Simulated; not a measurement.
## TaN: a failed or faulty run and its cure

System: TaN (Fm-3m, 2 atoms in the cell).
Method of run A: DFT, PBEsol, plane waves, PAW, no spin polarisation.

The structure derives from an entry of the Crystallography Open Database. Some settings of this run were made unusual or wrong on purpose. Text and figures count atoms from 1; the logs count them from 0 in places.

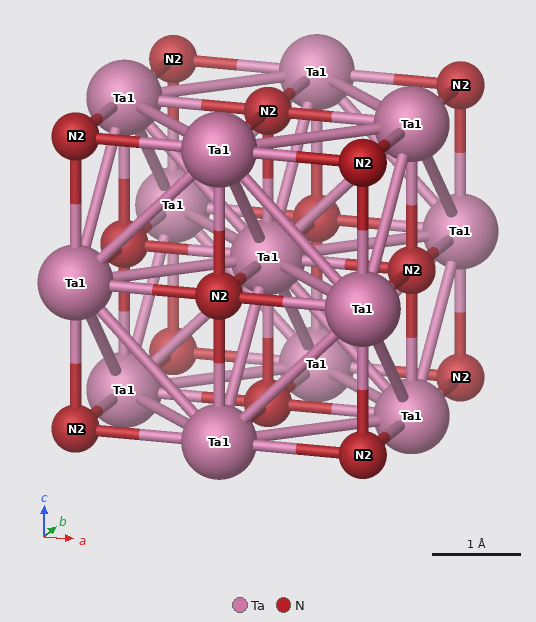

The input geometry (ball-and-stick view of the cell 4 times as large as that of the calculation, set on its symmetry axes, seen slightly off an axis; atoms are numbered from 1 in the order of the input). An atom can appear more than once, as a periodic image. Near neighbours in the periodic cell (some may lie outside the picture): Ta has 6 N at 1.72 Å and 12 Ta at 2.44 Å; N has 6 Ta at 1.72 Å.

## The input, run A
```yaml
crystal:
  lattice:
    - [0.0, 1.72402163, 1.72402163]
    - [1.72402163, 0.0, 1.72402163]
    - [1.72402163, 1.72402163, 0.0]
  atoms:
    - { symbol: Ta, position: [0.5, 0.5, 0.5] }
    - { symbol: "N", position: [0.0, 0.0, 0.0] }
basis:
  ecutwfc: 420
kpoints:
  mp_grid: { grid: [24, 24, 24] }
hamiltonian:
  xc: pbesol
scf:
  occupations: { method: gaussian, width: 0.15 }
  max_iter: 80
output:
  forces: true
  eigenvalues: true
  stress: true
```

Launched with:
```bash
dft run input.yaml --threads 2 --pin off --max-ram 5120MiB --backend cpu --events-out ev --progress --plain --runs-dir out
```

Hardware: 2 threads of Arm Neoverse V1, 24 GiB of memory available, shared host.

## Output, shortened to warnings, some set-up lines, iterations and results (run A)
```
Basis set: ecut = 420 eV, 181 PW (Γ), exchange–correlation on 36×36×36 points (8 copies of the dense FFT grid, shifted against one another)
Symmetry: 48 space group operations
k-points: 413 of 13824
Initial density: superposition of atomic densities (neutral atoms: chi_scale 0, normalization atom), corrected by the library's trained network
[...]
SCF iter   1: F=—  HF=-10168.456234 eV  |F-HF|=—  |Δ(HF+E_count)|=         —  Δρ=2.72e-1  dr2=5.17e0  ethr=1.77e-3  ⟨swp⟩=5.1  Hψ=68467  notcnv=0  defer=383
SCF iter   2: F=—  HF=-10166.216236 eV  |F-HF|=—  |Δ(HF+E_count)|=    2.24e0  Δρ=9.19e-2  dr2=4.88e-1  ethr=1.77e-3  ⟨swp⟩=3.0  Hψ=18477  notcnv=0  defer=1038
SCF iter   3: F=—  HF=-10166.100897 eV  |F-HF|=—  |Δ(HF+E_count)|=   1.15e-1  Δρ=1.21e-2  dr2=2.96e-3  ethr=1.77e-3  ⟨swp⟩=2.9  Hψ=13096  notcnv=0  defer=1039
SCF iter   4: F=—  HF=-10166.107449 eV  |F-HF|=—  |Δ(HF+E_count)|=   6.55e-3  Δρ=8.18e-4  dr2=3.65e-5  ethr=1.64e-5  ⟨swp⟩=2.2  Hψ=11201  notcnv=0  defer=1018
SCF iter   5: F=—  HF=-10166.107448 eV  |F-HF|=—  |Δ(HF+E_count)|=   9.94e-7  Δρ=9.47e-5  dr2=4.03e-7  ethr=2.03e-7  ⟨swp⟩=2.3  Hψ=9033  notcnv=0  defer=1018
SCF iter   6: F=-10166.107448 eV  HF=-10166.107448 eV  |F-HF|=8.02e-10  |Δ(HF+E_count)|=   1.44e-7  Δρ=7.99e-6  dr2=1.52e-9  ethr=5.56e-10  ⟨swp⟩=10.6  Hψ=38255  notcnv=0
SCF 1 converged in 6 iterations: F = -10166.107448 eV  dr2 = 1.52e-9
SCF converged after 6 iterations
Free energy (F): -10166.107448 eV
Harris-Foulkes:  -10166.107448 eV  (|F-HF|=8.02e-10)
Internal energy: -10166.101480 eV  (E = F + TS)
E sigma→0 (E₀):  -10166.104464 eV
Entropy (-TS):   -0.005968 eV (-2.984 meV/atom)
Fermi energy:    44.247996 eV
--- Per-component energies (eV) ---
  E_band       = 326.440033
  E_kinetic    = 597.058235
  E_local      = -77.486862  (includes V_loc(G=0)·N_el)
  E_nonlocal   = 89.830200
  E_hartree    = 91.926893
  E_xc         = -300.678517
  E_vxc        = -310.694039  (∫ρ·V_xc dr)
  E_paw        = -8413.904888  (= ΣΔE_a)
  E_vpaw       = -156.121153  (= ΣTr[D̂ρ^β])
  E_aug_tail   = 0.000288  (compensation charges beyond the density's cutoff)
  E_ewald      = -2153.088574
  E_core_change = 0.241745  (= ΣΔE_core)
  E_smearing   = -0.005968  (= −TS)
  E_closure    = -0.000000  (closes the sum)
  Σ components = -10166.107448   (vs F -10166.107448, Δ=0.00e0)
--- Forces (eV/Å), atoms counted from 1 ---
  atom   1  Ta     0.00000000    -0.00000000    -0.00000000
  atom   2  N     -0.00000000     0.00000000    -0.00000000
  max |Σ_I F_I| component: 1.93e-29 eV/Å
--- Stress (GPa, compression-positive) ---
     1168.720956       0.000000      -0.000000
        0.000000    1168.720956      -0.000000
       -0.000000       0.000000    1168.720956
  P = ⅓ Tr σ = 1168.7210 GPa (11687.210 kbar)
```

What went wrong, and how is the input to be mended?

Answer. A setting was made wrong on purpose: a lattice far too small (`crystal.lattice`). The atoms are squeezed together and the pressure is enormous. The program still converged; that alone doesn't make its numbers results for the intended system.

A run of the same system that converges differs from this input as follows (lines with − go, lines with + come):
```diff
-    - [0.0, 1.72402163, 1.72402163]
-    - [1.72402163, 0.0, 1.72402163]
-    - [1.72402163, 1.72402163, 0.0]
+    - [0.0, 2.1222093625, 2.1222093625]
+    - [2.1222093625, 0.0, 2.1222093625]
+    - [2.1222093625, 2.1222093625, 0.0]
-  max_iter: 80
```

## Output, shortened to warnings, some set-up lines, iterations and results (run B)
```
Basis set: ecut = 420 eV, 339 PW (Γ), exchange–correlation on 48×48×48 points (8 copies of the dense FFT grid, shifted against one another)
Symmetry: 48 space group operations
k-points: 413 of 13824
Initial density: superposition of atomic densities (neutral atoms: chi_scale 0, normalization atom), corrected by the library's trained network
[...]
SCF iter   1: F=—  HF=-10186.865167 eV  |F-HF|=—  |Δ(HF+E_count)|=         —  Δρ=1.53e-2  dr2=4.40e-2  ethr=1.77e-3  ⟨swp⟩=5.2  Hψ=63347  notcnv=0  defer=184
SCF iter   2: F=—  HF=-10186.859106 eV  |F-HF|=—  |Δ(HF+E_count)|=   6.06e-3  Δρ=1.01e-2  dr2=2.09e-2  ethr=2.44e-4  ⟨swp⟩=1.0  Hψ=10325  notcnv=0  defer=184
SCF iter   3: F=—  HF=-10186.853829 eV  |F-HF|=—  |Δ(HF+E_count)|=   5.28e-3  Δρ=8.67e-4  dr2=9.18e-5  ethr=1.16e-4  ⟨swp⟩=2.1  Hψ=7464  notcnv=0  defer=184
SCF iter   4: F=—  HF=-10186.853774 eV  |F-HF|=—  |Δ(HF+E_count)|=   5.47e-5  Δρ=9.33e-5  dr2=1.81e-6  ethr=5.10e-7  ⟨swp⟩=1.9  Hψ=8053  notcnv=0  defer=185
SCF iter   5: F=-10186.853774 eV  HF=-10186.853774 eV  |F-HF|=1.03e-9  |Δ(HF+E_count)|=   4.83e-7  Δρ=1.35e-5  dr2=1.05e-8  ethr=1.01e-8  ⟨swp⟩=2.3  Hψ=9069  notcnv=0  …
SCF iter   6: F=-10186.853774 eV  HF=-10186.853774 eV  |F-HF|=1.24e-10  |Δ(HF+E_count)|=   1.83e-9  Δρ=1.63e-6  dr2=1.04e-10  ethr=5.86e-11  ⟨swp⟩=5.8  Hψ=30013  notcnv=0
SCF 1 converged in 6 iterations: F = -10186.853774 eV  dr2 = 1.04e-10
SCF converged after 6 iterations
Free energy (F): -10186.853774 eV
Harris-Foulkes:  -10186.853774 eV  (|F-HF|=1.24e-10)
Internal energy: -10186.844657 eV  (E = F + TS)
E sigma→0 (E₀):  -10186.849215 eV
Entropy (-TS):   -0.009117 eV (-4.558 meV/atom)
Fermi energy:    24.121389 eV
--- Per-component energies (eV) ---
  E_band       = -4.364657
  E_kinetic    = 509.342419
  E_local      = -512.419639  (includes V_loc(G=0)·N_el)
  E_nonlocal   = 64.612938
  E_hartree    = 178.063872
  E_xc         = -280.717316
  E_vxc        = -285.355514  (∫ρ·V_xc dr)
  E_paw        = -8396.861919  (= ΣΔE_a)
  E_vpaw       = -136.672801  (= ΣTr[D̂ρ^β])
  E_aug_tail   = 0.000253  (compensation charges beyond the density's cutoff)
  E_ewald      = -1749.107010
  E_core_change = 0.241745  (= ΣΔE_core)
  E_smearing   = -0.009117  (= −TS)
  E_closure    = 0.000000  (closes the sum)
  Σ components = -10186.853774   (vs F -10186.853774, Δ=0.00e0)
--- Forces (eV/Å), atoms counted from 1 ---
  atom   1  Ta     0.00000000    -0.00000000    -0.00000000
  atom   2  N     -0.00000000     0.00000000     0.00000000
  max |Σ_I F_I| component: 2.85e-29 eV/Å
--- Stress (GPa, compression-positive) ---
       39.890699       0.000000      -0.000000
       -0.000000      39.890699      -0.000000
       -0.000000       0.000000      39.890699
  P = ⅓ Tr σ = 39.8907 GPa (398.907 kbar)
```

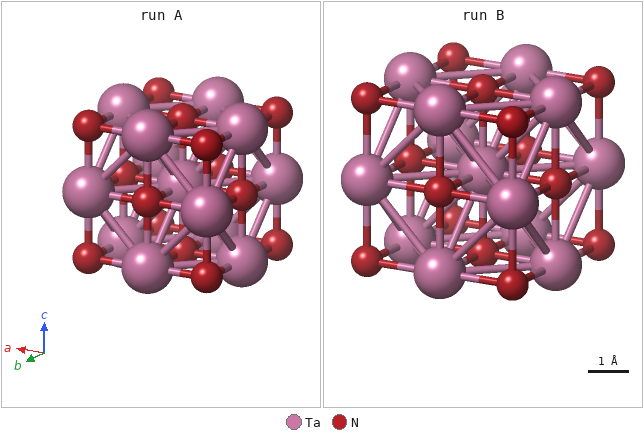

The two input geometries at one scale (ball-and-stick view of the cell 4 times as large as that of the calculation, set on its symmetry axes, seen at an oblique angle). No atom moves by more than 0.005 Å relative to the cell. Cell: a = b = c 3.448 → 4.244 Å (+23.1 %). Volume +86.5 %. Among the contacts that change: Ta–Ta 2.438 → 3.001 Å, N–Ta 1.724 → 2.122 Å.

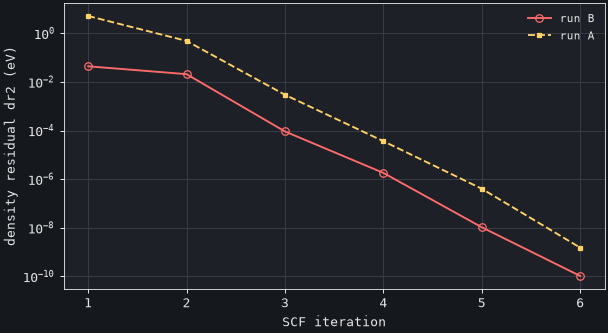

Convergence of the two runs: density residual dr2 against the SCF iteration. Run B takes 6 iterations in all, and run A takes 6.

## The two runs side by side

| quantity | run A | run B |
| --- | --- | --- |
| outcome | converged | converged |
| free energy per atom (eV) | −5083.0537 | −5093.4269 |
| energy per atom, smearing taken to zero (eV) | −5083.0522 | −5093.4246 |
| gap on the mesh (eV) | 0.00 | 0.00 |
| pressure (GPa) | 1168.72 | 39.89 |
| volume per atom (Å³) | 5.12 | 9.56 |
| largest force (eV/Å) | 0.000 | 0.000 |
| SCF iterations | 6 | 6 |
| irreducible k-points | 413 | 413 |
| plane waves at Γ | 181 | 339 |
| wall time (shared host) | 3.4 s | 4.7 s |

With the same functional and potentials, run B lies 10373.2 meV per atom lower. The pressure goes from 1168.72 to 39.89 GPa. The volume per atom goes from 5.12 to 9.56 Å³. The number of SCF iterations is the same. The plane waves at Γ go from 181 to 339.

Notes on run B: Spin–orbit coupling is left out, which matters for Ta. The cell is under a pressure of 40 GPa at this level, so it is not at its volume of zero pressure.
